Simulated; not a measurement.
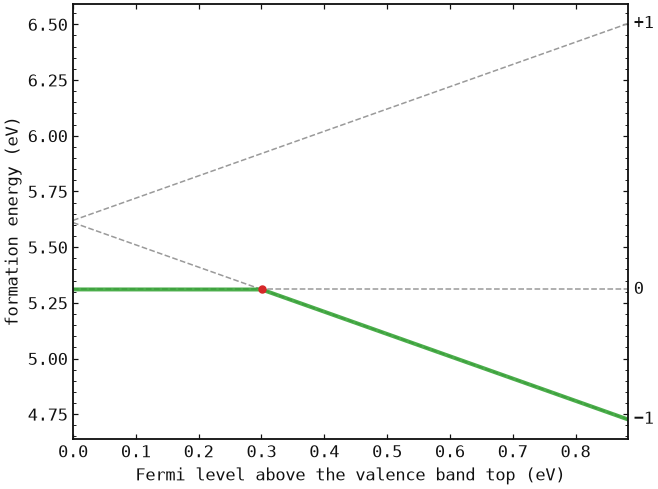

The plot gives the computed formation energy of each charge state against the Fermi level for substitution (removed W, added Cu) in WS₂. The thick line follows the lowest charge state; the axis spans the host's computed gap.

Cell as given: a = 3.154 Å, b = 3.154 Å, c = 12.143 Å, α = 90.00°, β = 90.00°, γ = 120.00°; 6 atoms.

Computed with an electronic-structure code: charge states of a point defect in a periodic supercell, each relaxed, energies over the elements' standard states with the Fermi level at the host's valence band top, point-charge and potential alignment terms added, no band filling term, levels over that top; plane waves with PAW datasets; energies extrapolated to zero smearing. Level: PBE with D3(BJ), allowed.

- host atoms in supercell: 24
- wave cutoff: 420 eV
- k mesh: 3×3×2
- occupations: Gaussian
- smearing width: 0.01 eV
- k shift: (0, 0, 0.5) (mesh steps)
- start displacement: 0.05 Å
- defect kind: substitution
- removed element: W
- added element: Cu
- defect place: (0.3333, 0.6667, 0.75) (fraction of the host cell vector)
- host gap: 0.883 eV
- static dielectric xx yy zz: (14.17, 14.17, 6.66)

At which Fermi levels does the stable charge change?

The stable charge changes at 0.30 eV (0/−1) above the valence band top.

Which charge is stable in p-type, intrinsic and n-type conditions?

Of the charges run, the lowest is 0 at the valence band top, −1 at mid-gap and −1 at the conduction band bottom, 0.88 eV higher.

What is the formation energy at mid-gap?

With the Fermi level at mid-gap the formation energy is 5.2 eV against the elements' standard states.

Note: a crossing between the sampled k points may be missed; bands overlap; charged cell in a neutralising background; coarse k mesh; fractional moment from partly filled bands; narrow smearing for a metal; odd k mesh can miss points on the zone edge; potential alignment in doubt; random start near the defect, other minima possible; small supercell; starting moments lost.

Wall-clock times with 24 atoms in the input: PBE+D3(BJ) single point, 1.3 s; PBE+D3(BJ) relaxation (3 runs), 1.8 to 4 min each. They ran on 4 threads of AMD EPYC 9R45 (Zen 5). Launch command: `dft run input.yaml --threads 4 --pin off --max-ram 10240MiB --backend cpu --events-out ev --progress --plain --runs-dir out`. Each time covers all that its run computed. The machines were shared, and the program was a development build.
